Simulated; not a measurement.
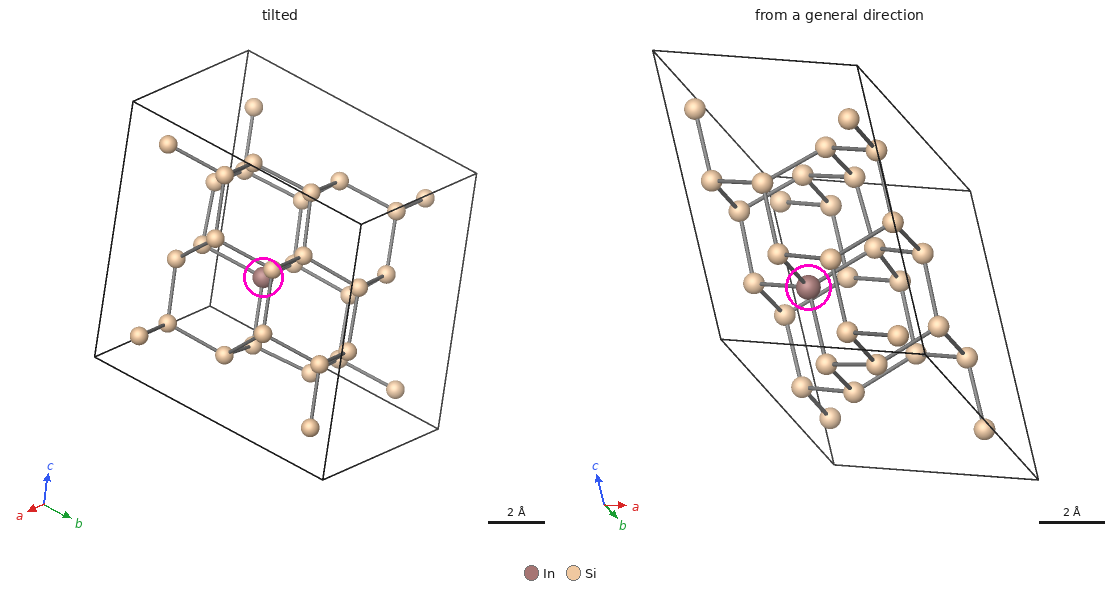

The figure gives a ball-and-stick picture of the atoms, viewed slightly off an axis and from a general direction. The supercell is drawn as a box. The host is Si, in a cell of 32 sites, and the cell carries a charge of -1. A ring marks the defect's site.

**Which defect is modelled here, and what are its neighbours?**

Indium on a silicon site (a substitutional impurity). It is bonded to four Si in a tetrahedral arrangement at about 2.5 Å.

The atoms were relaxed in the host's cell with DFT PBEsol, scalar-relativistic, plane waves, PAW.

Run time: the PBEsol relaxation behind this took 3 min (wall time) on 4 threads of Intel Xeon at 2.5 GHz (Skylake/Cascade Lake). Shared machine; development build.
